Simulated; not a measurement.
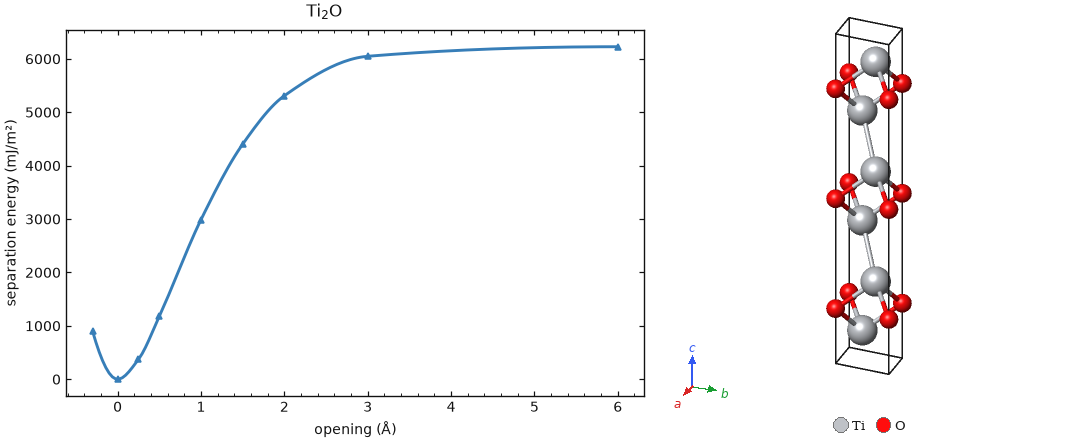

The plot gives the computed separation energy against opening for Ti₂O, space group P-3m1 (No. 164). The cell is drawn beside the plot.

Starting cell:
```
CELL_PARAMETERS angstrom
-2.95295 0.00000 0.00000
-1.47648 -2.55733 0.00000
0.00000 0.00000 14.17120
ATOMIC_POSITIONS crystal
Ti 0.66667 0.66667 0.92086
Ti 0.66667 0.66667 0.25419
Ti 0.66667 0.66667 0.58752
Ti 0.33333 0.33333 0.07908
Ti 0.33333 0.33333 0.41241
Ti 0.33333 0.33333 0.74574
O 0.00000 0.00000 0.83330
O 0.00000 0.00000 0.16663
O 0.00000 0.00000 0.49997
```

How it was computed, with an electronic-structure code: rigid opening of a crystal across a plane by lengthening cell vector c along the normal, one cut a cell, unrelaxed, by plane-wave density functional theory with PAW datasets, free energies less that of the undisturbed cell; scalar-relativistic. Level: PBEsol, no spin polarisation.

- wave cutoff: 420 eV
- k mesh: 18×18×4
- occupations: Gaussian
- smearing width: 0.15 eV
- k shift: (0, 0, 0) (mesh steps)
- start: relaxed
- height of the cut: 0 (fraction of cell vector c)

From this curve and the settings, what does the calculation give for the traction at the same points?

The traction goes from −68 GPa at opening −0.30 Å to 0 GPa at 6.00 Å, not monotonically, with a high of 36 GPa at 0.50 Å.

```csv
opening (Å),traction (GPa)
-0.30,-68
0.00,0
0.25,26
0.50,36
1.00,33
1.50,23
2.00,14
3.00,3
6.00,0
```

Caveats: no spin polarisation, a magnetic state may lie lower.

Run times: 9 of the runs behind this (PBEsol single point; inputs of 9 atoms) needed 23 to 41 s of wall time each (median 30 s), on 2 threads of Arm Neoverse V1. Launch command: `dft run input.yaml --threads 2 --pin off --max-ram 5120MiB --backend cpu --events-out ev --progress --plain --runs-dir out`. The hosts were shared with other jobs. The program was a development build.
